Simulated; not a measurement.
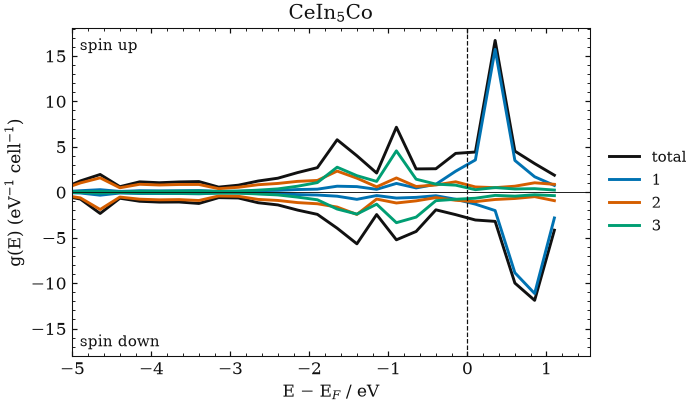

Density of states. Energies are counted from the Fermi level. The partial curves are projected on Löwdin-orthogonalised atomic shells. Spin-down states are drawn negative.

Calculation on CeIn$_{5}$Co, space group P4/mmm, 7 atoms in the cell.

Level of theory: DFT with LDA, PAW plane waves, spin-polarised, 5×5×3 k mesh, 420 eV cutoff.

Question: The numbered curves are projections. Which is which? The candidates: Ce, Co, In.

Answer: 1 is Ce; 2 is In; 3 is Co.

Question: What is the density of states at the Fermi level?

Answer: It is a metal. The density of states at the Fermi level isn't well fixed here: it changes fast, and within 0.3 eV it runs from 5.4 to 17 per eV and cell.

The run may have settled in a state above the lowest, so this need not be the ground state.

Timing: the run behind this (7 atoms in its input) took 65 s on one thread (processor not recorded). The program was a development build.
